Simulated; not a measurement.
ZnS and related structures: several calculations on one system

## 1. Relaxation

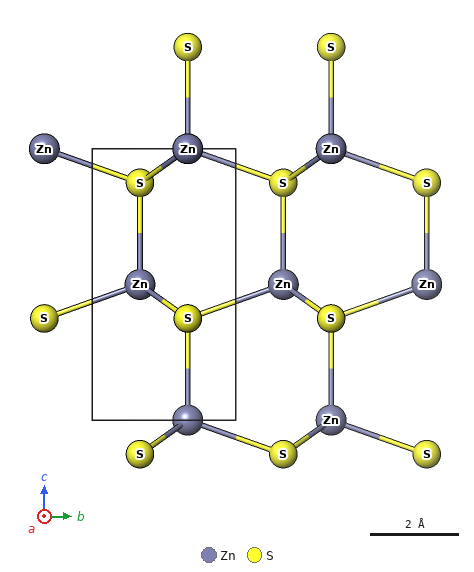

A crystal of ZnS (set up in P6_3mc), before the relaxation. A ball-and-stick model of the cell of the calculation, repeated 1 × 2 × 1 with one cell outlined, seen along the a axis.

Theory: DFT PBE, scalar-relativistic, plane waves, PAW.

Input
```yaml
crystal:
  lattice:
    - [3.8057964671, 0.0, 0.0]
    - [-1.9028982335, 3.2959164221, 0.0]
    - [0.0, 0.0, 6.23798163]
  atoms:
    - { symbol: Zn, position: [0.33333333, 0.66666667, 0.00013968] }
    - { symbol: Zn, position: [0.66666667, 0.33333333, 0.50013968] }
    - { symbol: S, position: [0.33333333, 0.66666667, 0.37486032] }
    - { symbol: S, position: [0.66666667, 0.33333333, 0.87486032] }
basis:
  ecutwfc: 420
kpoints:
  mp_grid: { grid: [12, 12, 6] }
hamiltonian:
  xc: pbe
scf:
  occupations: { method: gaussian, width: 0.02 }
output:
  forces: true
  stress: true
  eigenvalues: true
  write_density: true
  write_potential: true
  elf: true
  volumetric_format: npy
relax:
  adjacent_minimum: "off"
  f_tol: 0.005
  max_steps: 80
  cell: { stress_tol: 0.05 }
```

Launched with:
```bash
dft run input.yaml --threads 4 --pin off --max-ram 8192MiB --backend cpu --events-out ev --progress --plain --runs-dir out
```

What does the optimiser find from here?

The energy falls by 4.4 meV per atom in 2 accepted moves (3 points after the start). Largest force component: 0.011 eV/Å at the start, 0.00097 eV/Å at the end. The pressure goes from 2.33 to 0.05 GPa. At 1 point the geometry stayed and the basis and grid were re-selected for the new cell (energy shift of 0.3 meV per atom at most each time). No atom moves by more than 0.005 Å relative to the cell. The drawn cell changes as follows: a = b 3.806 → 3.844 Å (+1.0 %), c 6.238 → 6.305 Å (+1.1 %); the volume changes by +3.1 %. Some distances before and after: Zn1–S4 2.332 → 2.356 Å, Zn1–S3 2.338 → 2.361 Å. The space group stays P6_3mc (No. 186).

The end point in the same view:

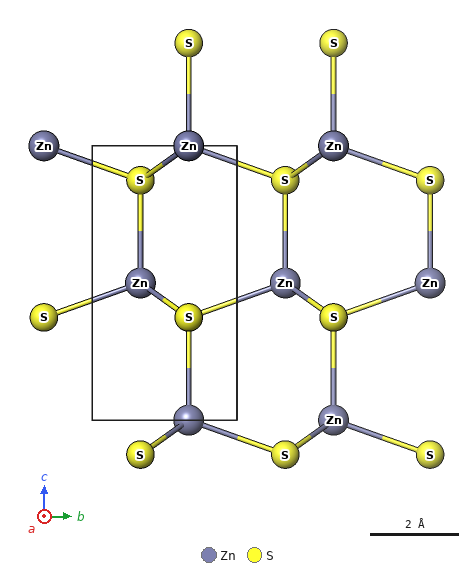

## 2. Relaxation

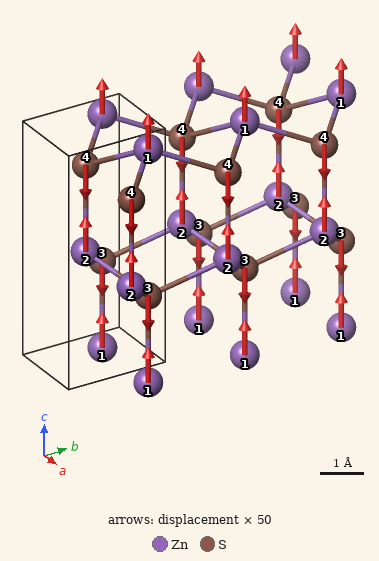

A relaxation of crystalline ZnS (set up in P6_3mc). The starting structure is drawn; red arrows show the displacements (the part carried along by the change of the cell is left out), magnified 50 times.

A ball-and-stick model of the cell of the calculation, repeated 2 × 3 × 1 with one cell outlined, seen slightly off an axis.

Case: relaxed at 40 GPa.

Computed with DFT PBEsol, scalar-relativistic, plane waves, PAW. (plane-wave cutoff 420 eV; k-point mesh 12 × 12 × 6; occupations gaussian; smearing width 0.02 eV; target pressure 40 GPa; no spin polarisation; cell and atoms relaxed; force threshold 0.008 eV/Å; at most 50 steps)

**What happened in the run?**

After 3 accepted moves (4 points after the start) the energy has risen by 82.2 meV per atom. With the target pressure of 40 GPa, the enthalpy E + pV changes by −6.4 meV per atom. The largest force component goes from 0.044 to 0.0013 eV/Å. Pressure: 34.91 GPa at the start and 40.02 GPa at the end. The SCF was repeated once at an unchanged geometry on a basis and grid sized afresh for the cell, which shifted the energy by 0.2 meV per atom at most. The largest moves relative to the cell, 0.018 Å, are those of Zn1, Zn2, S3 and S4. Zn2 goes along +c. By element the largest moves are Zn 0.018 Å, S 0.018 Å. The drawn cell changes as follows: a = b 3.462 → 3.411 Å (−1.5 %), c 5.748 → 5.781 Å (+0.6 %); the volume changes by −2.4 %. Some distances before and after: Zn1–S3 2.129 → 2.106 Å, Zn1–S4 2.133 → 2.120 Å. The space group stays P6_3mc (No. 186).

## 3. A change

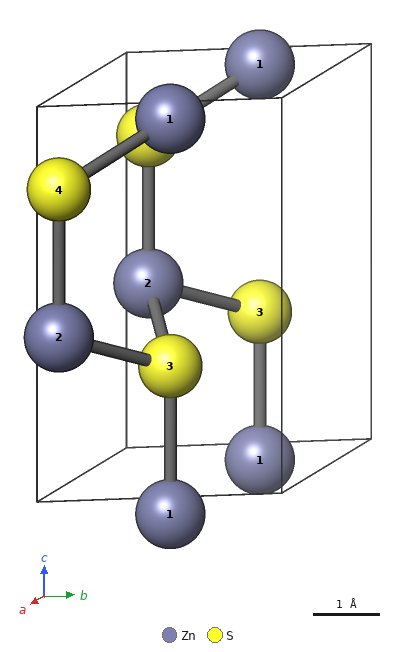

Reference structure: crystalline ZnS (set up in P6_3mc). The picture is a ball-and-stick view of the cell of the calculation, repeated 2 × 1 × 1 with one cell outlined, seen slightly off an axis.

Level of theory: DFT PBEsol, scalar-relativistic, plane waves, PAW. Set-up: plane-wave cutoff 420 eV; k-point mesh 12 × 12 × 6; occupations gaussian; smearing width 0.02 eV; no spin polarisation.

Change: The crystal is put under a hydrostatic pressure of 20 GPa. Cell and atoms are relaxed at that pressure.

Question: What does the calculation give for the changed structure?

Answer: It costs 164 meV per atom. Pressure: 0.0 GPa before, 20.0 GPa after. The volume changes by −15.9 %, with a = b 3.782 → 3.555 Å (−6.0 %), c 6.207 → 5.903 Å (−4.9 %). The largest moves relative to the cell, 0.011 Å, are those of Zn1, Zn2, S3 and S4. Zn2 goes along +c. Largest moves by element: Zn 0.011 Å, S 0.011 Å. Near-neighbour distances before and after: S–Zn 2.320 → 2.187 to 2.191 Å. The space group stays P6_3mc (No. 186).

Drawn alike, the variant:

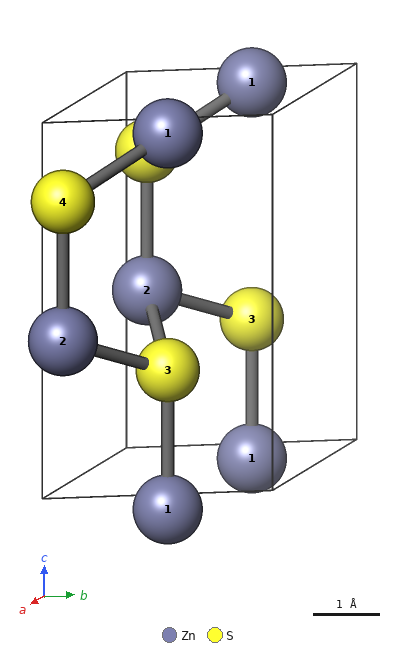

## 4. Defect

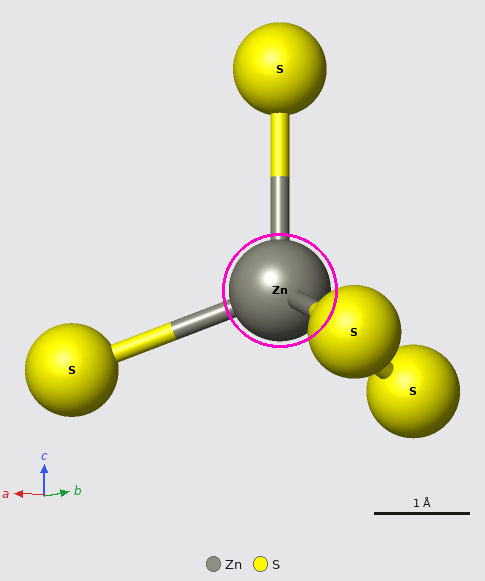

Perfect ZnS. A ball-and-stick model of the atoms within 3.3 Å of one point, seen from a free direction.

Theory: DFT PBE, scalar-relativistic, plane waves, PAW. Settings: plane-wave cutoff 420 eV; k-point mesh 2 × 2 × 2; occupations gaussian; smearing width 0.01 eV; collinear spin. The cell is small and the k-mesh coarse, so the numbers are rough. A uniform background neutralises the charged cell. The axes drawn are those of the host's conventional cell.

A zinc atom is taken out (a vacancy) at the ringed place, in charge state −1. The supercell has 48 sites, and the atoms are relaxed at the host's cell.

> How do the neighbours respond?

Around the empty Zn site the host had 4 S at 2.36 Å; after relaxation the nearest atoms are 4 S at 2.31 Å. Of the host's atoms, a zinc atom moves furthest from its site, by 0.08 Å.

The relaxed defect, seen from the same direction:

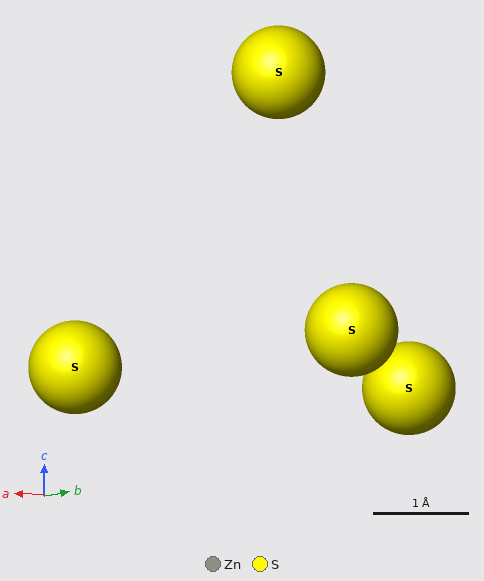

Time and hardware: 5 of the runs behind this (inputs of 4 to 48 atoms) took 28 s to 4.1 min of wall time each (median 66 s), on 1 to 4 threads of Arm Neoverse V1. Among them: PBE single point (48 atoms), 28 s on 4 threads; PBEsol cell relaxation (4 atoms), 66 s on one thread; PBE relaxation (47 atoms), 4.1 min on 4 threads. Each time covers all that its run computed. The machines were shared with other jobs. The program was a development build.
